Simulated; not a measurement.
Read the following structure.

```
Sn O
1.0
     3.79810    0.00001   -0.00006
     0.00004    7.58464   -0.00001
    -0.00009    0.00000    4.72485
Sn O
4 4
Direct
  0.00000 0.00000 0.00000
  0.49998 0.75000 0.50917
  0.00000 0.50000 0.00000
  0.49999 0.25000 0.50917
  0.49999 0.00000 0.75488
  0.99999 0.75000 0.75430
  0.49999 0.50000 0.75488
  0.99999 0.25000 0.75430
```

Characterise the structure given above.

It has the composition SnO. Within 0.01 Å the space group is P4/nmm (No. 129), primitive tetragonal. In the cell are 4 Sn, 4 O, which makes 4 formula units. The coordination shell of Sn holds four O at 2.22 Å. O sits among four Sn in a distorted tetrahedral arrangement at 2.22 Å. The contacts within bonding distance build SnO layers parallel to (001).

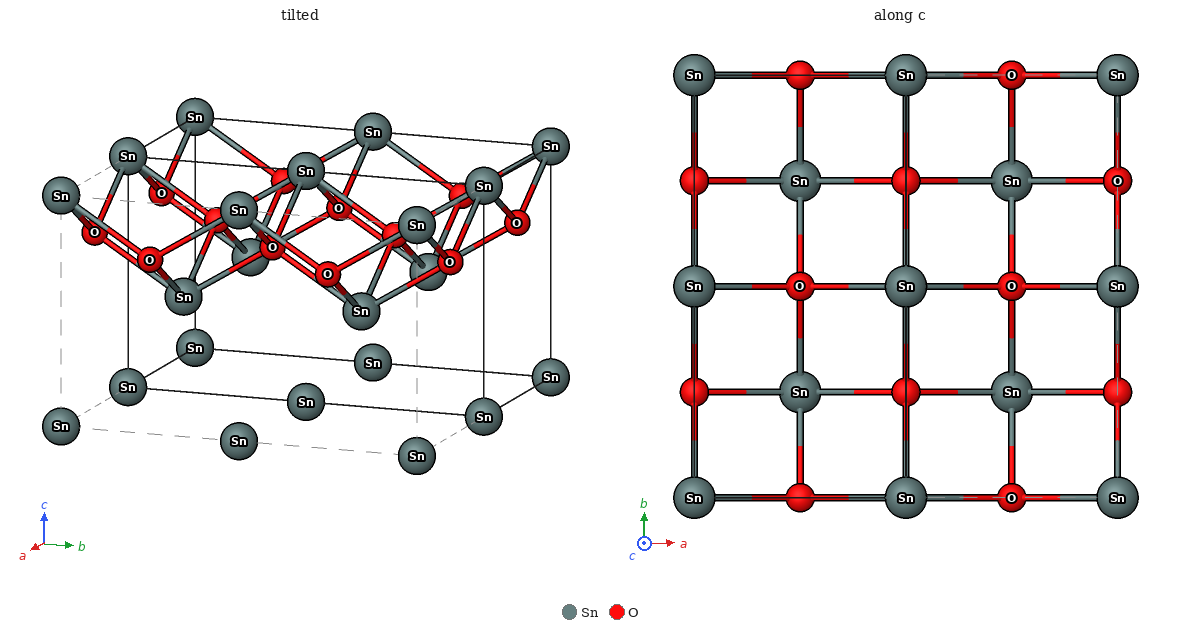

Shown here is a ball-and-stick view of the crystal, taken slightly off an axis and along the c axis. Shown are 2×1×1 repeats of the unit cell, one of them outlined in solid lines. Colours: tin teal, oxygen red.

The model was built from a structure listed in the Materials Project. The picture shows the end point of a geometry optimisation with DFT, PBEsol, plane waves, PAW.

Time and hardware: the PBEsol relaxation behind this (8 atoms in its input) took 38 s of wall time on 2 threads of Arm Neoverse V2, with a peak memory of 0.41 GiB. The command was `dft run input.yaml --threads 2 --pin off --max-ram 2211MiB --backend cpu --events-out ev --progress --plain --runs-dir out`. The host was shared, and the program was a development build.
